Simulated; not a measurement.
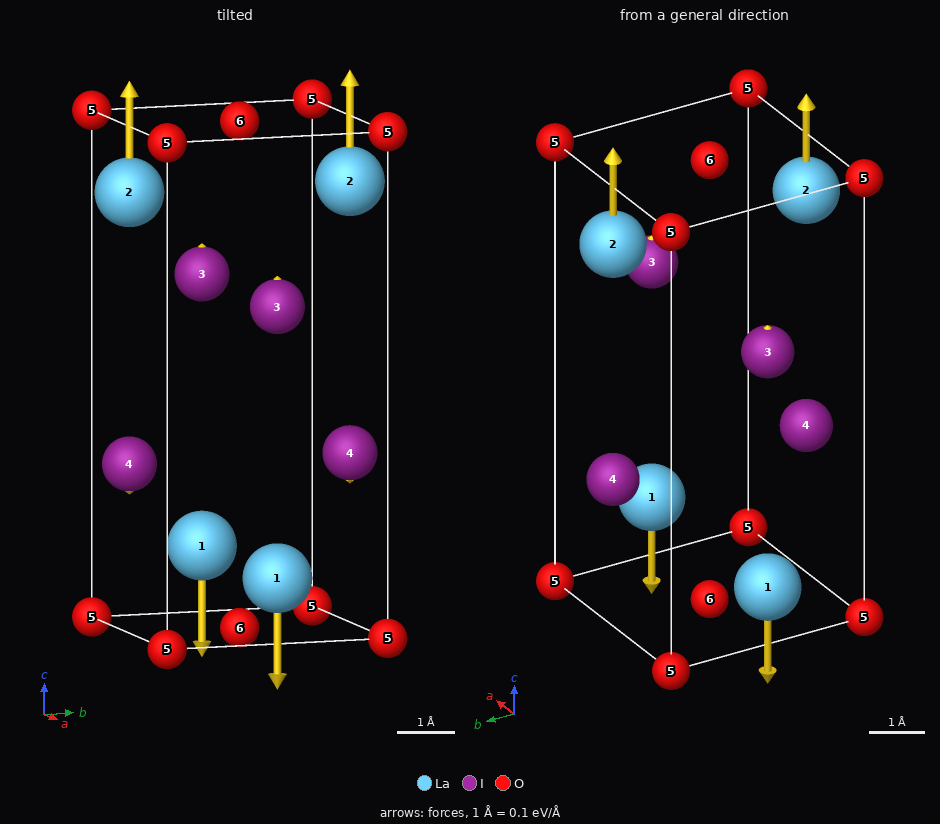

Spheres-only drawing of the structure, looking slightly off an axis and from a general direction. Lines trace the edges of the simulation cell. The arrows are the computed forces on the atoms.

System: LaIO. Results below were computed with an electronic-structure code, DFT, dielectric-dependent PBE0 (fraction 1/eps_inf of PBE), plane waves, PAW; the settings were a plane-wave cutoff of 420 eV, the zone sampled with 4×4×2 points, no spin polarisation.

> Judging by the arrows, is the geometry relaxed?

No. The atoms still feel forces of up to about 0.14 eV/Å, above a usual threshold of 0.01 to 0.03 eV/Å.

> Find the atom with the largest force.

La1 and La2, about 0.14 eV/Å.

The structure comes from a structure as deposited in the Crystallography Open Database. Earlier steps of the study may have refined or changed the cell and positions. It went into a calculation with the program.

The run behind this (6 atoms in its input) took 1.9 min (wall time) on one NVIDIA H100 GPU, with 2 threads of AMD EPYC 7R13 (Zen 3). The host was shared with other jobs. The program was a development build.
